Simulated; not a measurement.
The coordinates of a crystal:

```
Ta
1.0
     4.17559    0.00000    0.00000
     0.00000    4.17559    0.00000
     0.00000    0.00000    4.17559
Ta
4
Direct
  0.00000 0.00000 0.00000
  0.00000 0.50000 0.50000
  0.50000 0.00000 0.50000
  0.50000 0.50000 0.00000
```

### Give a crystallographic description of this input.

The element is tantalum. Space group: Fm-3m (No. 225). Lattice: face-centred cubic. Its structure type: face-centred cubic (Cu type). The cell holds four atoms. Ta bonds to twelve Ta in a cuboctahedral arrangement at 2.95 Å. The bonds build a three-dimensional framework.

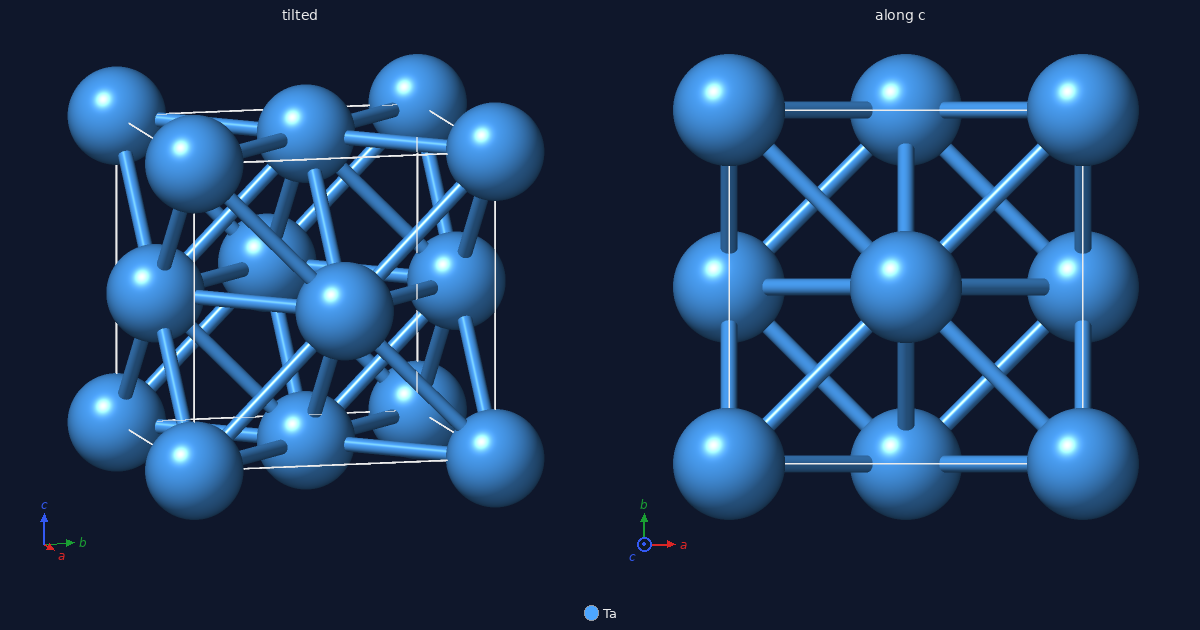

Ball-and-stick representation of a periodic structure, projected slightly off an axis and along the c axis. Atoms at the boundary of the conventional unit cell (the box) are drawn once for each face, edge or corner they touch. Colours: tantalum blue.

Origin of the cell: a structure as deposited in the Crystallography Open Database. Earlier steps of the study, as a rule a relaxation of our own, may have changed the cell and positions, so they can lie some per cent off the listed ones. It went into a calculation with the program.
